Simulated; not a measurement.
RbFeS₂

Space group Immm; not relaxed (largest force 0.9 eV/Å); the calculation finds a residual pressure of about −3 GPa at this fixed cell; spin-polarised. Net moment 5.0 μB in the 8-atom cell of the calculation; other magnetic orders weren't tried. Another magnetic order may lie lower. The cell comes from a database of computed structures, not from a measurement.

The calculation's input:

```
crystal:
  lattice:
    - [5.3493063, 0.0, 0.0]
    - [0.0, 6.81206952, 0.0]
    - [-2.67465315, -3.40603476, 5.76537869]
  atoms:
    - { symbol: Rb, position: [0.3260686, 0.3260686, 0.6521372] }
    - { symbol: Rb, position: [0.6739314, 0.6739314, 0.3478628] }
    - { symbol: Fe, position: [0.25015677, 0.0, 0.0], spin: 4.0 }
    - { symbol: Fe, position: [0.74984323, 0.0, 0.0], spin: 4.0 }
    - { symbol: S, position: [0.65294762, 0.15294762, 0.30589524] }
    - { symbol: S, position: [0.34705238, 0.84705238, 0.69410476] }
    - { symbol: S, position: [0.0, 0.74446458, 0.0] }
    - { symbol: S, position: [0.0, 0.25553542, 0.0] }
magnetization:
  spin_polarized: true
basis:
  ecutwfc: 420
  fft_grid_basis: typed
kpoints:
  mp_grid: { grid: [6, 6, 6] }
hamiltonian:
  xc: pbesol
  pseudopotentials: { kind: paw }
scf:
  occupations: { method: gaussian, width: 0.05 }
output:
  forces: true
  stress: true
  eigenvalues: true
  bader: true
  write_density: true
  volumetric_format: npy
  populations: true
  elf: true
```

Run with:

```sh
dft run input.yaml --threads 2 --pin off --max-ram 4096MiB --backend cpu --events-out ev --progress --plain --runs-dir out
```

The picture shows the conventional cell (a = 5.35 Å, b = 6.81 Å, c = 11.53 Å, α = 90.00°, β = 90.00°, γ = 90.00°).

Computed with an electronic-structure code, DFT PBEsol, scalar-relativistic, plane waves, PAW.

Q: Predict the deformation density (crystal less neutral atoms): where will charge gather?

A: Fe–S (2.20 Å): Δρ is +0.12 e/Å³ at the midpoint, where it peaks: a build-up of bond charge.
- Fe–Fe (2.67 Å): Δρ is +0.03 e/Å³ at the midpoint.
- Rb–S (3.34 Å): Δρ is about zero at the midpoint, so little or no bond charge builds up halfway.
- Over the whole cell, outside the masked cores, the largest gain, 0.12 e/Å³, lies 1.1 Å from a sulfur nucleus and 1.1 Å from an iron one, and the largest loss, 0.06 e/Å³, lies 1.0 Å from an iron nucleus.
- The rearranged charge, half the integral of |Δρ|, is about 0.17 e an atom.
- Bader charges: Rb +0.82, Fe +0.77 and S −0.84 to −0.76 e.

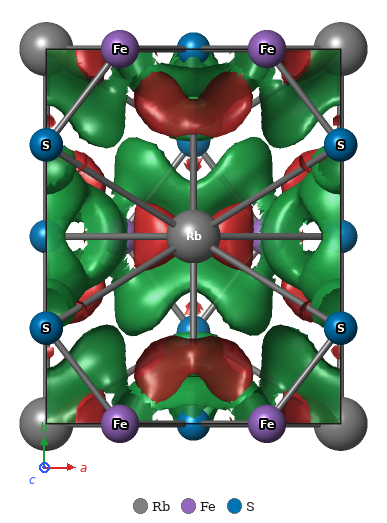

Computed deformation density: green surfaces at +0.015 and red ones at −0.015 e/Å³, in the conventional cell seen along the c axis (the regions close to the nuclei are left out).

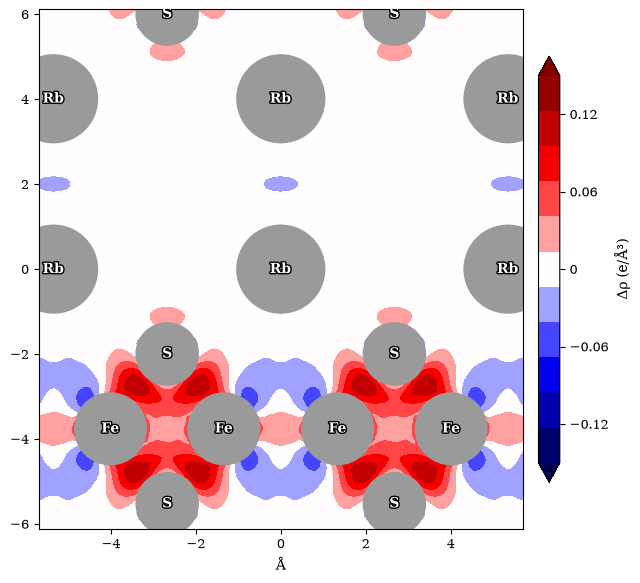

Computed deformation density: a map on the (010) plane of the conventional cell, with grey discs over the atomic cores.

Cores are masked to 1.0 Å (Rb), 0.9 Å (Fe) and 0.7 Å (S).

Core electrons are frozen (PAW), so the fields are smoothed inside the atomic spheres.

The SCF state may not be the lowest one: other magnetic or orbital orders weren't excluded.

The run took 3.1 min on 2 threads of Intel(R) Xeon(R) Processor @ 2.50GHz (Skylake/Cascade Lake), with other jobs on the host, peak memory 0.99 GiB.
